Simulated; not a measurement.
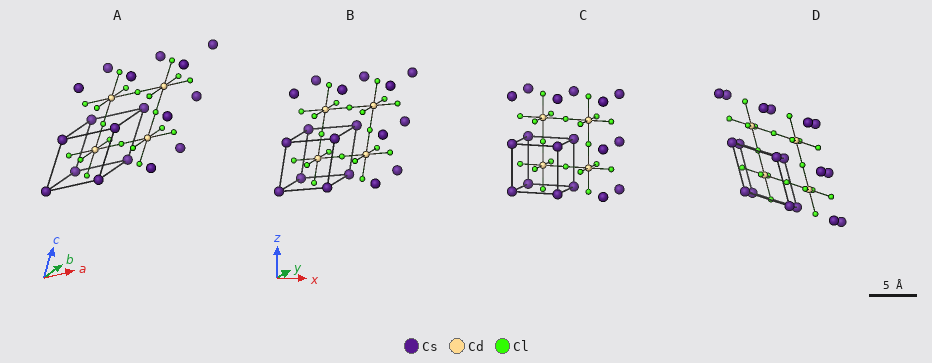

A scan of crystalline CsCdCl3 (Pm-3m): the ratio of the cell's length along [111] to its lengths across, counted as 1 for the reference, is changed at fixed volume (a trigonal path), with the atoms kept at their fractional coordinates. x, y and z are the Cartesian axes of the input. Style: ball-and-stick. Shown: the cell of the calculation, repeated 2 × 1 × 2 with one cell outlined, slightly off an axis.

Computed with DFT LDA, scalar-relativistic, plane waves, PAW. (plane-wave cutoff 420 eV; k-point mesh 6 × 6 × 6; occupations gaussian; smearing width 0.05 eV; no spin polarisation). Energies (free energies at the smearing named) are counted from the cell as listed in its source, which wasn't relaxed.

Rank the frames from lowest to highest energy.

Lowest first: C (the relative ratio 1.00, 0 meV/atom), B (the relative ratio 1.41, 212 meV/atom), D (the relative ratio 0.50, 708 meV/atom), A (the relative ratio 2.00, 998 meV/atom). Over the whole scan: of the computed points the lowest is at the relative ratio 1.00, 0 meV/atom. The end points stand at 708 meV/atom (0.50) and 998 meV/atom (2.00). The unrelaxed reference is under a pressure of −1.9 GPa. The distortion takes the space group from Pm-3m to R-3m. At the relative ratio 2.00 the cell of the drawing goes a 5.200 → 5.837 Å, b 5.200 → 5.837 Å, c 5.200 → 5.837 Å, α 90.0° → 60.0°, β 90.0° → 60.0°, γ 90.0° → 60.0°. The band gap on the mesh, 1.51 eV in the reference, closes at 0.50, 0.60, 1.70, 2.00.

Time and hardware: 11 of the runs behind this (LDA single point; inputs of 5 atoms) took 5.5 to 12 s of wall time each (median 8.7 s), on one thread of Arm Neoverse V1. Launch command: `dft run input.yaml --threads 1 --pin off --max-ram 2560MiB --backend cpu --events-out ev --progress --plain --runs-dir out`. The hosts were shared, and the program was a development build.
